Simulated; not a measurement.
Run report: SrTiO3, single-point calculation (part 2 of 2)

SrTiO3 (Pm-3m, 35 atoms in the cell); DFT PBEsol, scalar-relativistic, plane waves, PAW, no spin polarisation; cutoff 420 eV, 3×3×3 k-mesh, Gaussian smearing of 0.02 eV. The structure derives from a Materials Project entry. It belongs to a series of runs on one base structure; here: the perfect crystal in a cell of 35 atoms.

**The program's output, continued**
```
  k-point 1: bands = ["-46.0803", "-46.0793", "-46.0786", "-46.0786", "-46.0779", "-46.0778", "-46.0777", "-22.6023", "-22.6007", "-22.5914", "-22.5788", "-22.5764", "-22.5618", "-22.5550", "-22.5379", "-22.5316", "-22.5231", "-22.5103", "-22.5041", "-22.4983", "-22.4960", "-22.4873", "-22.4836", "-22.4797", "-22.4767", "-22.4732", "-22.4694", "-22.4669", "-22.4632", "-22.4629", "-22.4570", "-22.4392", "-22.4384", "-22.4330", "-22.4220", "-7.3785", "-7.3097", "-7.1845", "-7.1532", "-6.8866",
      "-6.8157", "-6.7721", "-6.4671", "-6.4644", "-6.4006", "-6.3847", "-6.3794", "-6.3611", "-6.3562", "-6.3302", "-6.2802", "-6.2722", "-6.2308", "-6.2299", "-6.2102", "-6.1567", "-4.6965", "-4.6235", "-4.5823", "-4.5510", "-4.5381", "-4.5204", "-4.4880", "-4.4711", "-4.4104", "-4.3995", "-4.3516", "-4.3312", "-4.3260", "-4.2805", "-4.2571", "-4.2535", "-4.1824", "-4.1729", "-4.1686", "-4.1577", "-4.1481", "5.3203", "5.4718", "5.5601",
      "5.5793", "5.6919", "5.7374", "5.7422", "5.8161", "5.9304", "5.9534", "6.0868", "6.1016", "6.1963", "6.2018", "6.3446", "6.5094", "6.6340", "6.6524", "6.6607", "6.6616", "6.7403", "6.7874", "6.8493", "7.0131", "7.0315", "7.0558", "7.0649", "7.0712", "7.0746", "7.0824", "7.1187", "7.1583", "7.3502", "7.3829", "7.5210", "7.8971", "8.1744", "8.1849", "8.2120", "8.2258", "8.3489", "8.4340", "8.4717",
      "8.4813", "8.6076", "8.7651", "8.7911", "8.8253", "8.8737", "8.9648", "8.9749", "8.9764", "9.0301", "9.0645", "9.1232", "9.1922", "9.2995", "9.3207", "9.4114", "9.5374", "9.5507", "9.7826", "9.8689", "12.1401", "12.3643", "12.4382", "12.7444", "13.1321", "13.2338", "13.3309", "13.3993", "13.5023", "13.6314", "13.7125", "13.8022", "13.8053", "13.8430", "13.8436", "13.8765", "13.9584", "14.0608", "14.1243", "14.2296",
      "14.2846", "14.7236", "15.1765", "15.3017", "15.3100", "15.5205", "15.8048", "15.8597", "15.8671", "16.4518", "16.5450", "16.6967", "16.8038", "16.9751", "17.1565"]
  k-point 2: bands = ["-46.0796", "-46.0796", "-46.0796", "-46.0780", "-46.0780", "-46.0780", "-46.0775", "-22.5980", "-22.5980", "-22.5980", "-22.5681", "-22.5681", "-22.5681", "-22.5551", "-22.5312", "-22.5312", "-22.5312", "-22.5201", "-22.5201", "-22.4950", "-22.4950", "-22.4950", "-22.4711", "-22.4711", "-22.4711", "-22.4682", "-22.4682", "-22.4682", "-22.4677", "-22.4677", "-22.4677", "-22.4579", "-22.4230", "-22.4230", "-22.4230", "-7.3378", "-7.3378", "-7.3378", "-6.8898", "-6.8898",
      "-6.8898", "-6.7012", "-6.4149", "-6.4149", "-6.4149", "-6.4109", "-6.4109", "-6.4109", "-6.3190", "-6.3190", "-6.3190", "-6.2913", "-6.2913", "-6.2913", "-6.1950", "-6.1950", "-4.6235", "-4.6235", "-4.5314", "-4.5314", "-4.5314", "-4.5134", "-4.5134", "-4.5134", "-4.4166", "-4.4166", "-4.4166", "-4.2864", "-4.2417", "-4.2417", "-4.2417", "-4.2169", "-4.2169", "-4.2169", "-4.1843", "-4.1843", "-4.1843", "5.4649", "5.4649", "5.4649",
      "5.5352", "5.5352", "5.5352", "5.7120", "5.9285", "5.9285", "5.9285", "6.2255", "6.2255", "6.2789", "6.2789", "6.2789", "6.3404", "6.5073", "6.5073", "6.7877", "6.7877", "6.7877", "6.9445", "6.9445", "6.9445", "6.9758", "6.9758", "6.9758", "7.0757", "7.0757", "7.0757", "7.2736", "7.2736", "7.2736", "7.8510", "7.8510", "7.8510", "8.0330", "8.0330", "8.0330", "8.3590", "8.3590", "8.3590", "8.5527",
      "8.5527", "8.5527", "8.6271", "8.6271", "8.6271", "8.7644", "8.7644", "8.7644", "9.0678", "9.0678", "9.0678", "9.1417", "9.1417", "9.1417", "9.3678", "9.3678", "9.6732", "9.7958", "9.7958", "9.7958", "12.6439", "12.6439", "12.6439", "12.9427", "12.9427", "12.9427", "13.1118", "13.1118", "13.1118", "13.7048", "13.7048", "13.7048", "13.9048", "13.9048", "13.9048", "13.9878", "14.0229", "14.0229", "14.2261", "14.2261",
      "14.2261", "15.0566", "15.0566", "15.0566", "15.7261", "15.7261", "15.7261", "16.2364", "16.2364", "16.2364", "16.6630", "16.6630", "16.6630", "16.8066", "16.8066"]
  k-point 5: bands = ["-46.0797", "-46.0791", "-46.0789", "-46.0787", "-46.0786", "-46.0783", "-46.0767", "-22.6254", "-22.6249", "-22.5991", "-22.5984", "-22.5914", "-22.5879", "-22.5393", "-22.5342", "-22.5274", "-22.5231", "-22.5117", "-22.5050", "-22.4915", "-22.4906", "-22.4861", "-22.4818", "-22.4789", "-22.4719", "-22.4694", "-22.4681", "-22.4655", "-22.4629", "-22.4463", "-22.4392", "-22.4275", "-22.4243", "-22.4241", "-22.4199", "-7.4112", "-7.3870", "-7.3744", "-7.1532", "-7.1398",
      "-7.1371", "-6.4644", "-6.3825", "-6.3549", "-6.3218", "-6.3106", "-6.3037", "-6.3020", "-6.2828", "-6.2586", "-6.2299", "-6.2125", "-6.2100", "-6.2015", "-6.0970", "-6.0292", "-4.8209", "-4.7139", "-4.6616", "-4.5541", "-4.5517", "-4.5424", "-4.5378", "-4.5217", "-4.4880", "-4.4585", "-4.4348", "-4.3915", "-4.3684", "-4.2599", "-4.2535", "-4.2520", "-4.1686", "-4.1513", "-4.1462", "-4.0898", "-4.0722", "5.4414", "5.5815", "5.6752",
      "5.6919", "5.7930", "5.8073", "5.8328", "5.9157", "5.9925", "6.0817", "6.1016", "6.2018", "6.2672", "6.3073", "6.3101", "6.3502", "6.3668", "6.5378", "6.6067", "6.7745", "6.8160", "6.8818", "6.8983", "6.9877", "7.0068", "7.0342", "7.0572", "7.0649", "7.0815", "7.0889", "7.1050", "7.2682", "7.3430", "7.3829", "7.5249", "7.5453", "7.9312", "8.1208", "8.1370", "8.1744", "8.3299", "8.4436", "8.4673",
      "8.4813", "8.6076", "8.6106", "8.6844", "8.7070", "8.8187", "8.8280", "8.8812", "8.9641", "9.0134", "9.0208", "9.0406", "9.0860", "9.1832", "9.3034", "9.5046", "9.5374", "9.7707", "9.8034", "9.9437", "12.3969", "12.5571", "12.7165", "12.9210", "13.0033", "13.2168", "13.2928", "13.3993", "13.4074", "13.4948", "13.5023", "13.6519", "13.6678", "13.7877", "13.8346", "13.8436", "13.8920", "14.0464", "14.3840", "14.4214",
      "14.4818", "14.9155", "15.1237", "15.1252", "15.3017", "15.6100", "15.9964", "16.1543", "16.4948", "16.5682", "16.8174", "16.8272", "17.1219", "17.1345", "17.2711"]
```

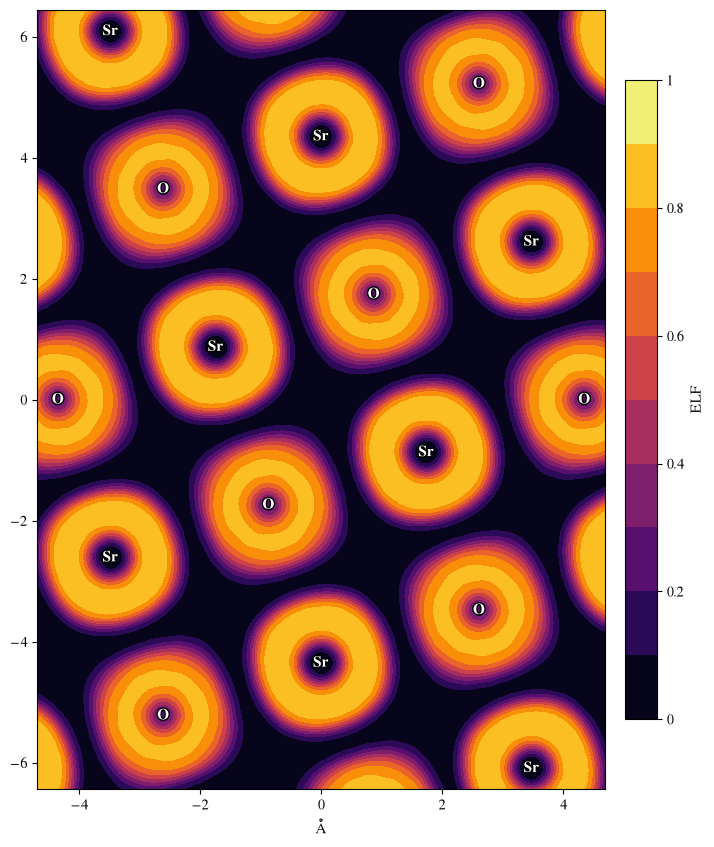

**Figure 1.** Electron localisation function on the (101) plane of the calculation cell. The strong features right at Sr lie inside the PAW spheres (semicore, d or f shells) and say nothing about bonding. The plotted fields are those of the smooth pseudo-waves, so they aren't physical inside the PAW spheres.

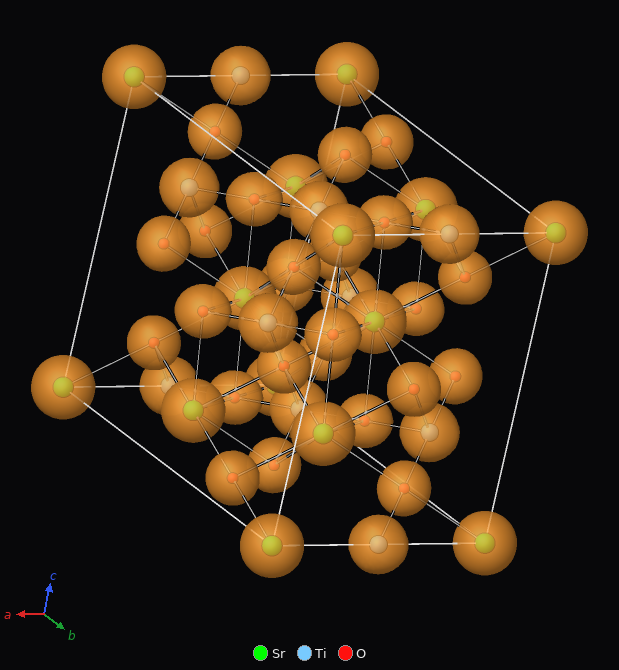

**Figure 2.** Isosurface of the valence charge density (pseudo) at 1 e/Å³ (orange), seen at an oblique angle. Sticks mark near contacts. The outline is the calculation cell. At this value the density breaks into separate islands; it holds about 65 % of the electrons treated as valence (semicore included). It is pinched off along the Ti–O (1.95 Å) and Sr–O (2.75 Å) contacts. On the grid the lowest density along these lines, outside the cores, is 0.72 e/Å³ (Ti–O, 1.95 Å) and 0.15 e/Å³ (Sr–O, 2.75 Å).

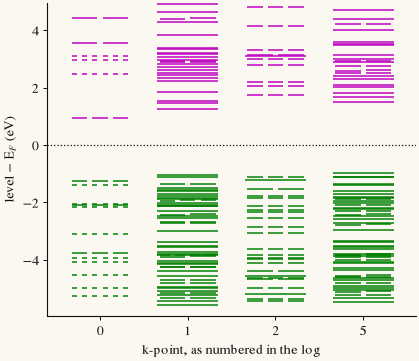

**Figure 3.** Kohn–Sham levels near the Fermi level (dotted) at the few k-points that the log prints; levels within 0.02 eV of each other stand side by side. Among these points the highest filled and lowest empty levels are 1.91 eV apart, which is the gap on the mesh.

The PBEsol single point behind this (35 atoms in its input) took 7.1 s of wall time on 8 threads of AMD EPYC 7B13 (Zen 3), with a peak memory of 2.1 GiB. Command: `dft run input.yaml --threads 8 --pin off --max-ram 16384MiB --backend cpu --events-out ev --progress --plain --runs-dir out`. The host was shared, so the time is rough. The program was a development build.
